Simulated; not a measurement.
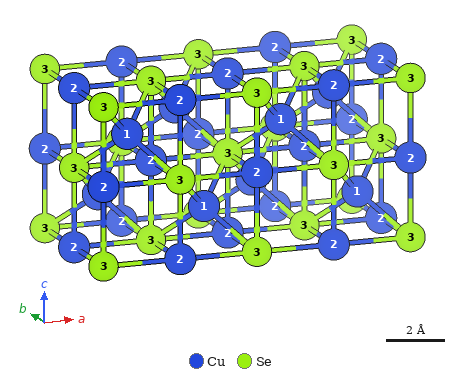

This is a crystal of Cu2Se (built on the measured structure type) at its r2SCAN-relaxed geometry. A ball-and-stick model of the conventional cell (4 times the calculation's cell), repeated 2 × 1 × 1 with one cell outlined, seen slightly off an axis. Lengths and directions refer to the drawn axes.

Computed with an electronic-structure code, DFT, PBE, plane waves, PAW. (plane-wave cutoff 420 eV; k-point mesh 8 × 8 × 8; occupations fermi dirac; smearing width 0.02 eV; no spin polarisation)

The variant: All lengths are scaled by +1.9 % (volume +5.7 %). The atoms were relaxed with r2SCAN under that strain, and this is a single point on that geometry.

Q: What is the effect?

A: Near-neighbour distances before and after: Cu–Se 2.870 → 2.924 Å, Cu–Se 2.485 → 2.532 Å. The space group stays F-43m (No. 216). Energy change: −3.0 meV per atom. The pressure goes from 3.2 to −1.9 GPa. All forces vanish by symmetry.

The changed structure in the same view:

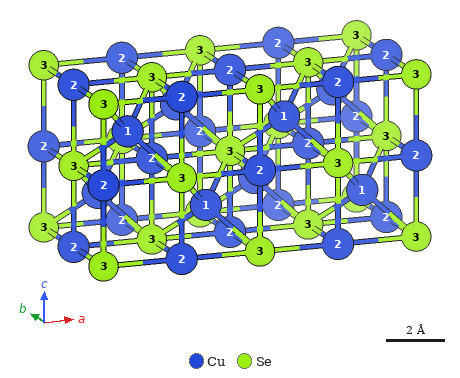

Time and hardware: of two timed runs behind this (PBE single point; inputs of 3 atoms), the shorter took 1.6 s of wall time and the longer 1.8 s, on 4 threads of Intel Xeon Platinum 8259CL (Skylake/Cascade Lake). The hosts were shared, so the times are rough. The program was a development build.
